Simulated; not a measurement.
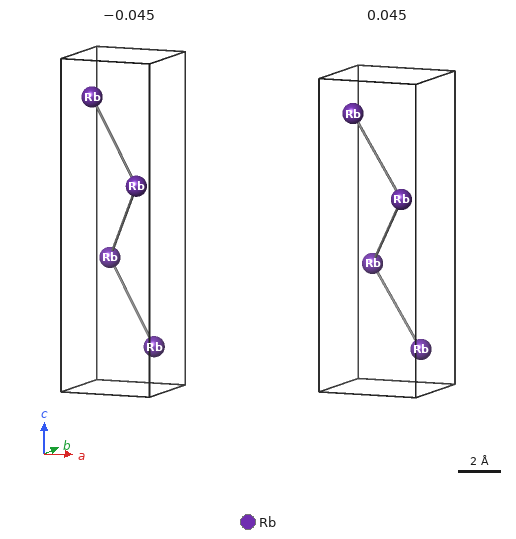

Solid Rb (set up in Pnma), under biaxial strain in the a–b plane (c and atoms relaxed), with energies (extrapolated to zero smearing) counted from the relaxed crystal, which is the row at zero. The picture shows the first and the last member. The picture is a ball-and-stick view of the cell of the calculation, seen slightly off an axis.

Computed with an electronic-structure code: DFT PBEsol, scalar-relativistic, plane waves, PAW. Set-up: plane-wave cutoff 420 eV; k-point mesh 12 × 12 × 4; occupations gaussian; smearing width 0.1 eV; no spin polarisation; force threshold 0.008 eV/Å.

```csv
strain,energy (meV/atom),a (Å),b (Å),c (Å)
−0.045,4.97,4.621,4.484,16.225
−0.03,1.87,4.694,4.554,16.068
−0.015,0.31,4.766,4.625,15.894
0.0,0.00,4.839,4.695,15.676
0.015,0.81,4.911,4.765,15.535
0.03,?,?,?,?
0.045,5.38,5.056,4.906,15.253
```

Question: Estimate the missing row from the others, and compare with the calculation.

Answer: A parabola through three neighbouring rows (0.0, 0.015, 0.045) gives, with Lagrange weights, (−0.3333)(0.00) + (1.0000)(0.81) + (0.3333)(5.38) = 2.60 meV/atom. The calculation gives 2.58 meV/atom (a = 4.984 Å, b = 4.836 Å, c = 15.394 Å). The estimate is 0.02 meV/atom too high. From the first member to the last: Rb–Rb 4.621 → 5.056 Å, Rb–Rb 4.484 → 4.906 Å, Rb–Rb 4.810 → 4.770 Å.

The whole series:

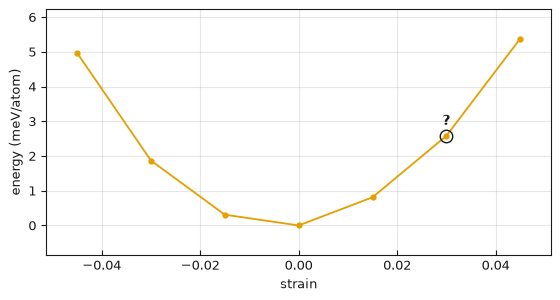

Whether another phase lies lower wasn't checked.

Wall-clock times with 4 atoms in the input, where recorded: PBEsol single point, 46 s; PBEsol cell relaxation (6 runs), 2 to 3.8 min each. They ran on one thread of Arm Neoverse V1. Launch command: `dft run input.yaml --threads 1 --pin off --max-ram 2560MiB --backend cpu --events-out ev --progress --plain --runs-dir out`. The times give a sense of scale, and aren't a controlled comparison. The hosts were shared with other jobs. The program was a development build.
